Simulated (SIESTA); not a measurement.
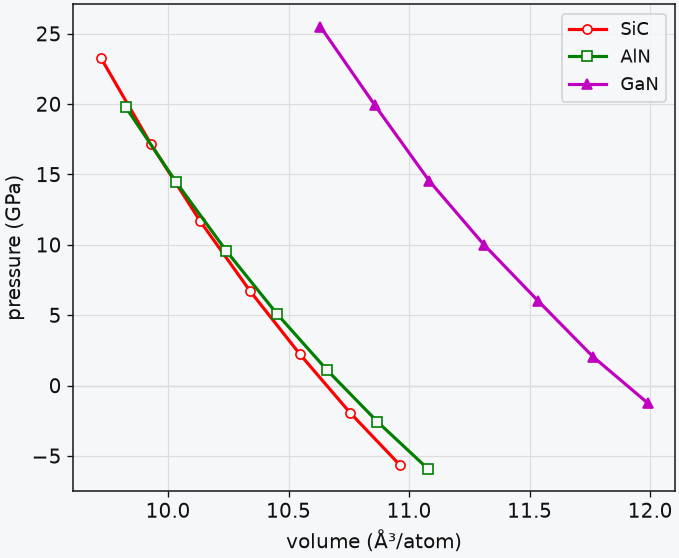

Plotted: pressure against volume, with one curve for each compound, for AlN, GaN and SiC (all in space group P6_3mc (No. 186)).

How it was computed, with SIESTA 5.4.2: DFT in numerical atomic orbitals with pseudopotentials, no spin polarisation; energies at scaled volumes of the given cell, shape and fractions fixed, counted from the fit's minimum, third-order Birch-Murnaghan fit. Level: PBE.

- occupations: Fermi–Dirac
- smearing width: 0.05 eV
- potentials: PseudoDojo 0.4 standard, converted to PSML, two zetas on semicore shells

Settings that differ: SiC: k mesh 10×10×5; AlN: k mesh 10×10×6; GaN: k mesh 10×10×5.

Order the curves by fitted equilibrium volume, smallest first.

SiC 10.655, AlN 10.719, GaN 11.904 Å³/atom.

Order the curves by fitted bulk modulus, smallest first.

GaN 173.5, AlN 192.0, SiC 210.0 GPa.

Keep in mind: basis without polarisation orbitals (GaN); mulliken charges mean little with such far-reaching orbitals; the atomic fractions, and in a volume scan the shape, are frozen while scaling, which makes layered, chain and framework solids too stiff.

The computed values:

SiC:
```
volume (Å³/atom)  pressure (GPa)
            9.72           23.31
            9.93           17.20
           10.13           11.66
           10.34            6.70
           10.55            2.21
           10.75           -1.92
           10.96           -5.64
```

AlN:
```
volume (Å³/atom)  pressure (GPa)
            9.82           19.80
           10.03           14.48
           10.24            9.57
           10.45            5.12
           10.66            1.10
           10.87           -2.57
           11.08           -5.91
```

GaN:
```
volume (Å³/atom)  pressure (GPa)
           10.63           25.51
           10.86           19.92
           11.08           14.53
           11.31           10.01
           11.54            5.99
           11.76            2.05
           11.99           -1.23
```

Run times: 3 timed runs behind this (PBE equation of state; inputs of 4 atoms) needed 4.9 to 24 min of wall time each, on one thread of various Arm Neoverse and Intel Xeon processors. The hosts were shared, so the times are rough.
